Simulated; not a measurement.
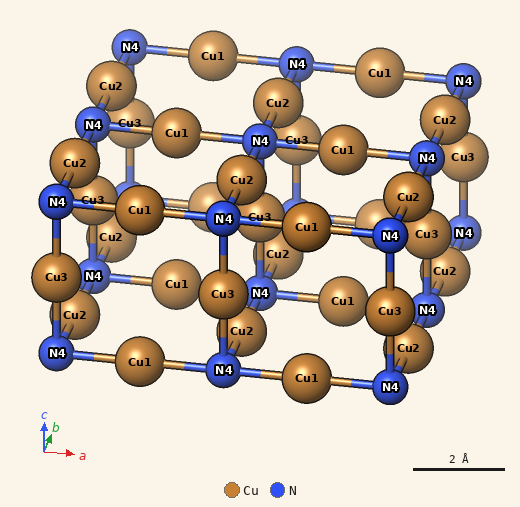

This is a crystal of Cu₃N (built on the measured structure type) at its r2SCAN-relaxed geometry. A ball-and-stick model of the cell of the calculation, repeated 2 × 2 × 1 with one cell outlined, seen from a free direction.

All numbers below come from an electronic-structure code, DFT, PBE, plane waves, PAW. (plane-wave cutoff 420 eV; k-point mesh 6 × 6 × 6; occupations fermi dirac; smearing width 0.02 eV; no spin polarisation)

Now this is done to it. The cell is strained by +1.5 % along c and none across it (volume +1.5 %). The atoms were relaxed with r2SCAN under that strain, and this is a single point on that geometry.

Input file:
```yaml
crystal:
  lattice:
    - [3.7893700817, 0.0, 0.0]
    - [0.0, 3.7893700817, 0.0]
    - [0.0, 0.0, 3.8473474439]
  atoms:
    - { symbol: Cu, position: [0.5, 0.0, 0.0] }
    - { symbol: Cu, position: [0.0, 0.5, 0.0] }
    - { symbol: Cu, position: [0.0, 0.0, 0.5] }
    - { symbol: "N", position: [0.0, 0.0, 0.0] }
kpoints:
  mp_grid: { grid: [6, 6, 6] }
  band_path:
    path:
      - [0.0, 0.0, 0.0]
      - [0.0, 0.5, 0.0]
      - [0.5, 0.5, 0.0]
      - [0.5, 0.5, 0.5]
      - [0.5, 0.5, 0.3]
      - [0.0, 0.5, 0.5]
    npoints: 1
hamiltonian:
  xc: pbe
scf:
  occupations: { method: fermi_dirac, width: 0.02 }
  n_extra_bands: 5
output:
  forces: true
  stress: true
  eigenvalues: true
```

Run as
```bash
dft run input.yaml --threads 4 --pin off --max-ram 4608MiB --backend cpu --events-out ev --progress --plain --runs-dir out
```

> Predict the response.

Energy change: −2.5 meV per atom. Pressure: 3.9 GPa before, 2.0 GPa after. The principal stresses (compression positive) are 0.0 GPa along c and 3.0 GPa across it. All forces vanish by symmetry. Some distances before and after: Cu–N 1.895 → 1.895 to 1.924 Å. The space group (tolerance 0.01 Å) goes from Pm-3m (No. 221) to P4/mmm (No. 123).

The changed structure in the same view:

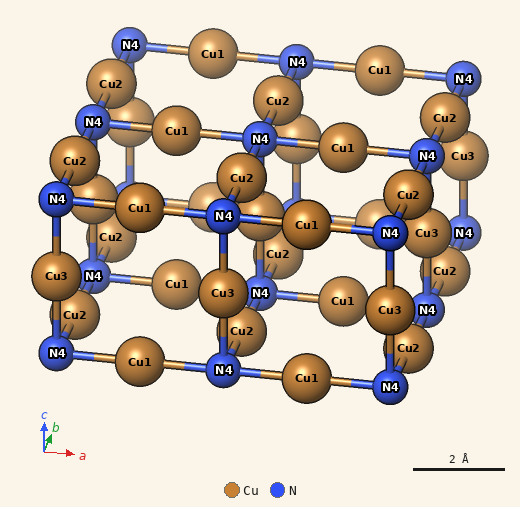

Of two timed runs behind this (PBE single point; inputs of 4 atoms), the shorter needed 1.2 s of wall time and the longer 2 s, on 4 threads of Arm Neoverse V1. The hosts were shared, so the times are rough. The program was a development build.
